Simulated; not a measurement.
**FeI₂: 5 runs along one coordinate**

System: FeI₂ (3 atoms in the cell).
Method: Kohn-Sham DFT of a periodic cell, PBE, built-in PAW, spin-polarised.

The 5 runs differ only in the geometry, by an even scaling of the cell at fixed fractional positions. The structure derives from an entry of the Crystallography Open Database.

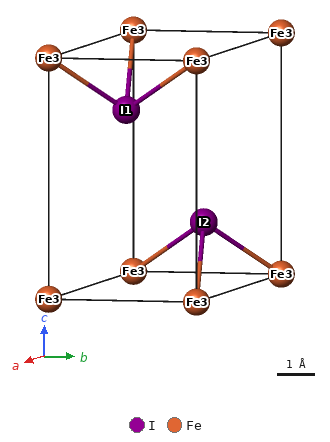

Figure 1. The structure of run 3 (ball-and-stick view of the cell of the calculation, seen at an oblique angle; atoms are numbered from 1 in the order of the input).

## Input of run 3
```yaml
crystal:
  lattice:
    - [4.0667557466, 0.0, 0.0]
    - [-2.0333778733, 3.5219137876, 0.0]
    - [0.0, 0.0, 6.7947032895]
  atoms:
    - { symbol: I, position: [0.6666666667, 0.3333333333, 0.75] }
    - { symbol: I, position: [0.3333333333, 0.6666666667, 0.25] }
    - { symbol: Fe, position: [0.0, 0.0, 0.0], spin: 3.0 }
hamiltonian:
  xc: pbe
  pseudopotentials: { kind: paw }
magnetization:
  spin_polarized: true
kpoints:
  mp_grid: { grid: [8, 8, 4] }
scf:
  occupations: { method: fermi_dirac, width: 0.05 }
output:
  forces: true
  stress: true
  eigenvalues: true
```

Command:
```bash
dft run input.yaml --threads 2 --pin off --max-ram 5120MiB --backend cpu --events-out ev --progress --plain --runs-dir out
```

Lattice vectors (Å) and fractional positions of run 3:
```
   4.066756    0.000000    0.000000
  -2.033378    3.521914    0.000000
   0.000000    0.000000    6.794703
I   0.666667  0.333333  0.750000
I   0.333333  0.666667  0.250000
Fe  0.000000  0.000000  0.000000
```

Run 4 differs from it as follows:
```diff
-    - [4.0667557466, 0.0, 0.0]
-    - [-2.0333778733, 3.5219137876, 0.0]
-    - [0.0, 0.0, 6.7947032895]
+    - [4.0931639914, 0.0, 0.0]
+    - [-2.0465819957, 3.5447839984, 0.0]
+    - [0.0, 0.0, 6.8388259758]
```

## Results, with one run withheld

| run | volume per atom (Å³) | free energy per atom, from the lowest run given (meV) | pressure (GPa) |
| --- | --- | --- | --- |
| 1 | 30.531 | 0.00 | 0.20 |
| 2 | 31.804 | 4.08 | −1.17 |
| 3 | 32.440 | 9.90 | −1.75 |
| 4 | 33.076 | ? | ? |
| 5 | 33.712 | 27.77 | −2.71 |

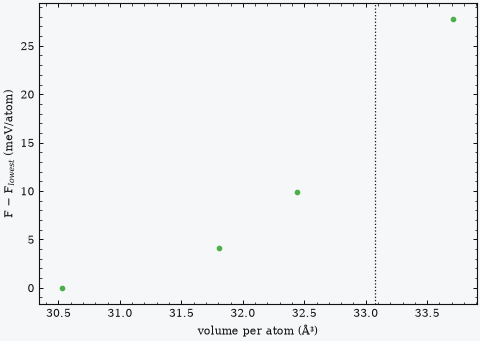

Figure 2. Free energy per atom of the runs given; the dotted line marks run 4.

Fit the runs given and predict run 4.

A quadratic polynomial in V^(−2/3) (the Birch–Murnaghan form), fitted to the 4 runs given, misses them by at most 0.01 meV per atom. With x = V^(−2/3) − 0.09903 Å⁻², it reads F = 6.402 − 4341.2 x + 7.2565e+05 x² (meV per atom). At run 4 it gives 17.85 meV per atom, and the run itself gives 17.88. The slope of the fit gives a pressure −dF/dV of −2.26 GPa there, and the run prints −2.26 GPa. The fit has its minimum at 30.688 Å³ per atom, where V d²F/dV² gives 35.1 GPa. Cell shape and fractional positions are held, so this is the stiffness under even scaling; the relaxed bulk modulus wasn't computed and can be far lower in a crystal of layers, chains or molecules like this one.

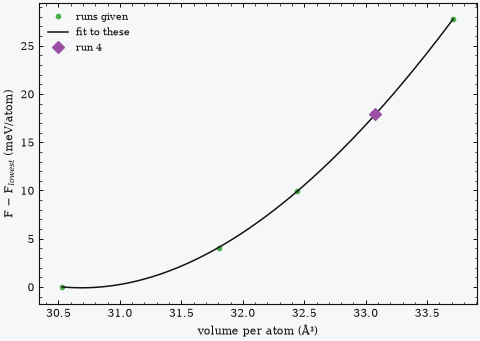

Figure 3. The fit and the withheld run.

## Output, shortened to warnings, some set-up lines, iterations and results (run 4)
```
Basis set: ecut = 420 eV, 1943 PW (Γ), exchange–correlation on 60×60×96 points (8 copies of the dense FFT grid, shifted against one another)
Symmetry: 12 space group operations
k-points: 35 of 256
Initial density: superposition of atomic densities (chi_scale 0.1, normalization cell, long waves kept (reshape's long-wave potential 0.12 eV rms))
[...]
SCF iter   1: F=—  HF=-19506.345056 eV  |F-HF|=—  |Δ(HF+E_count)|=         —  Δρ=5.33e-2 (↑5.33e-2 ↓4.25e-2)  dr2=1.46e1  dr2_m=7.80e-2  M=3.253 μB ∫|m|=3.256 μB  β_m=0.30  …
SCF iter   2: F=—  HF=-19506.792086 eV  |F-HF|=—  |Δ(HF+E_count)|=   4.47e-1  Δρ=2.79e-2 (↑2.79e-2 ↓2.19e-2)  dr2=2.52e0  dr2_m=4.05e-1  M=3.923 μB ∫|m|=3.926 μB  β_m=0.35  …
SCF iter   3: F=—  HF=-19506.636562 eV  |F-HF|=—  |Δ(HF+E_count)|=   1.56e-1  Δρ=1.70e-2 (↑1.70e-2 ↓1.65e-2)  dr2=1.12e0  dr2_m=1.87e-1  M=3.995 μB ∫|m|=4.001 μB  β_m=0.55  …
SCF iter   4: F=—  HF=-19506.426171 eV  |F-HF|=—  |Δ(HF+E_count)|=   2.10e-1  Δρ=6.39e-3 (↑3.45e-3 ↓6.39e-3)  dr2=1.19e-1  dr2_m=4.06e-3  M=4.000 μB ∫|m|=4.022 μB  β_m=0.78  …
SCF iter   5: F=—  HF=-19506.465812 eV  |F-HF|=—  |Δ(HF+E_count)|=         —  Δρ=3.04e-3 (↑2.97e-3 ↓3.04e-3)  dr2=1.89e-2  dr2_m=6.58e-3  M=4.000 μB ∫|m|=4.021 μB  β_m=0.78  …
[... 5 lines ...]
SCF iter  11: F=—  HF=-19506.466038 eV  |F-HF|=—  |Δ(HF+E_count)|=   2.64e-5  Δρ=6.81e-5 (↑2.75e-5 ↓6.81e-5)  dr2=9.08e-6  dr2_m=5.62e-7  M=4.000 μB ∫|m|=4.020 μB  β_m=0.96  …
SCF iter  12: F=—  HF=-19506.466042 eV  |F-HF|=—  |Δ(HF+E_count)|=   3.45e-6  Δρ=2.78e-5 (↑1.00e-5 ↓2.78e-5)  dr2=1.86e-6  dr2_m=1.11e-7  M=4.000 μB ∫|m|=4.020 μB  β_m=0.98  …
SCF iter  13: F=—  HF=-19506.466043 eV  |F-HF|=—  |Δ(HF+E_count)|=   1.34e-6  Δρ=5.48e-6 (↑4.54e-6 ↓5.48e-6)  dr2=1.57e-7  dr2_m=1.98e-9  M=4.000 μB ∫|m|=4.020 μB  β_m=0.99  …
SCF iter  14: F=-19506.466043 eV  HF=-19506.466043 eV  |F-HF|=2.51e-9  |Δ(HF+E_count)|=   2.80e-7  Δρ=3.28e-6 (↑1.55e-6 ↓3.28e-6)  dr2=3.58e-8  dr2_m=9.79e-10  M=4.000 μB …
SCF 1 converged in 14 iterations: F = -19506.466043 eV  dr2 = 3.58e-8
SCF converged after 14 iterations
Magnetization: 4.0000 μB (27.0000 up, 23.0000 down)
Absolute magnetization: 4.0209 μB (∫|ρ↑−ρ↓|, with the PAW one-centre terms)
Spin contamination: 0.0177 ħ² per cell (⟨S²⟩ above its minimum at these occupations)
Per-site moments (μB) at R_I (Å): [(0.15528415297289994, 1.2031826782210493), (0.15528415297290035, 1.2031826782210495), (3.4978763036793774, 1.2031826782210493)]
Free energy (F): -19506.466043 eV
Harris-Foulkes:  -19506.466043 eV  (|F-HF|=2.51e-9)
Internal energy: -19506.437723 eV  (E = F + TS)
E sigma→0 (E₀):  -19506.451883 eV
Entropy (-TS):   -0.028320 eV (-9.440 meV/atom)
Fermi energy:    7.103856 eV
--- Per-component energies (eV) ---
  E_band       = -1140.381904
  E_kinetic    = 715.608925
  E_local      = -7449.057010  (includes V_loc(G=0)·N_el)
  E_nonlocal   = 49.393284
  E_hartree    = 3542.762325
  E_xc         = -368.281376
  E_vxc        = -401.247342  (∫ρ·V_xc dr)
  E_paw        = -11004.558525  (= ΣΔE_a)
  E_vpaw       = -1140.614535  (= ΣTr[D̂ρ^β])
  E_aug_tail   = 0.000817  (compensation charges beyond the density's cutoff)
  E_ewald      = -4992.306164
  E_smearing   = -0.028320  (= −TS)
  E_closure    = 0.000000  (closes the sum)
  Σ components = -19506.466043   (vs F -19506.466043, Δ=0.00e0)
--- Forces (eV/Å), atoms counted from 1 ---
  atom   1  I      0.00000000    -0.00000000     0.72940069
  atom   2  I     -0.00000000     0.00000000    -0.72940069
  atom   3  Fe     0.00000000     0.00000000     0.00000000
  max |Σ_I F_I| component: 2.31e-18 eV/Å
--- Stress (GPa, compression-positive) ---
       -2.120381       0.000000      -0.000000
        0.000000      -2.120381       0.000000
       -0.000000      -0.000000      -2.537980
  P = ⅓ Tr σ = -2.2596 GPa (-22.596 kbar)
```
